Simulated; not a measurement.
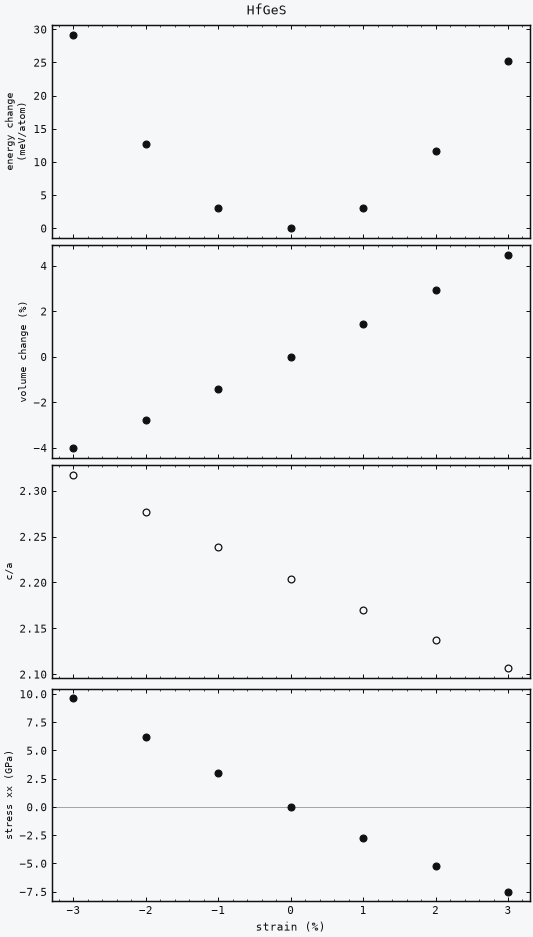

Figure. Energy change, volume change, c/a and stress xx against strain for HfGeS, space group P4/nmm (No. 129).

The stress yy equals the stress xx.

The energy rises on both sides of the starting structure, which is therefore the lowest of these points. The energy change is 29.14 meV/atom at strain −3 % and 25.24 meV/atom at 3 %; the lowest computed point is at strain 0 % (0.00 meV/atom). The volume change rises from −4.02 % at strain −3 % to 4.47 % at 3 %. The c/a falls from 2.3171 at strain −3 % to 2.1066 at 3 %. The stress xx falls from 9.62 GPa at strain −3 % to −7.49 GPa at 3 %, and changes sign near 0 %.

Computed with an electronic-structure code: energy, stress and cell of a relaxed crystal along a series of strains, atoms and what the cell freedom names relaxed within the symmetry; stress is positive in compression; plane waves with PAW datasets, Γ-centred k mesh; energies extrapolated to zero smearing. Level: PBEsol, no spin polarisation.

wave cutoff 420 eV; k mesh 10×10×6; occupations Gaussian; smearing width 0.1 eV; strain kind biaxial in the ab plane; cell freedom length and tilt of c free.

Cell as given: a = 3.585 Å, b = 3.585 Å, c = 7.899 Å, α = 90.00°, β = 90.00°, γ = 90.00°; 6 atoms.

Wall time of the runs with 6 atoms in the input: PBEsol single point, 29 s on one thread of Arm Neoverse V1; PBEsol cell relaxation (6 runs), 77 s to 1.8 min each on one thread of Intel Xeon Platinum 8488C (Sapphire Rapids). Each time covers all that its run computed. The hosts were shared, and the program was a development build.
